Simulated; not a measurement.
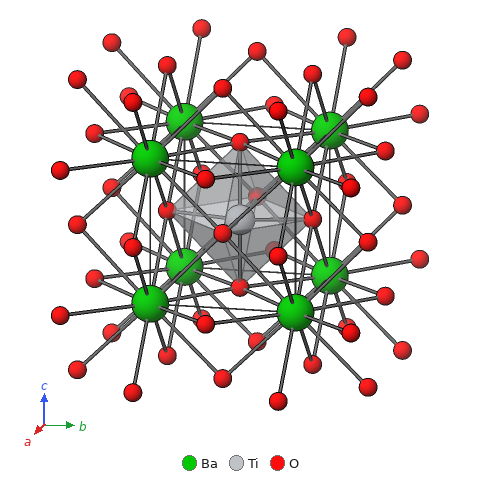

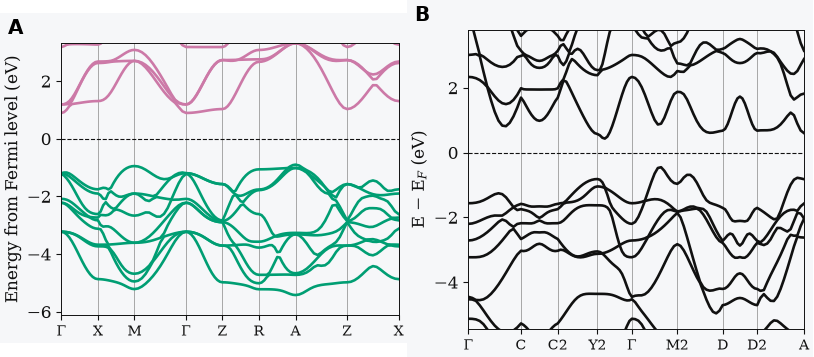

The first picture shows a structure, the second two computed band structures of different materials (energies from the Fermi level, put mid-gap where there is a gap). The structure was calculated with DFT, PBEsol, PAW with the program's default frozen-core files, scalar-relativistic, no spin polarisation.

> Which plot belongs to the structure shown?

A. The structure is BaTiO3, space group P4mm (No. 99), 5 atoms in the cell, and the calculation gives a gap of 1.8 eV. The other plot: B is InSe, space group C2/m (No. 12), 4 atoms in the cell (PBEsol, gap 0.9 eV).

Of two timed runs behind this (inputs of 4 to 5 atoms), the shorter needed 25 s of wall time and the longer 64 s, on 1 to 2 threads of Arm Neoverse V2. The hosts were shared with other jobs. The program was a development build.
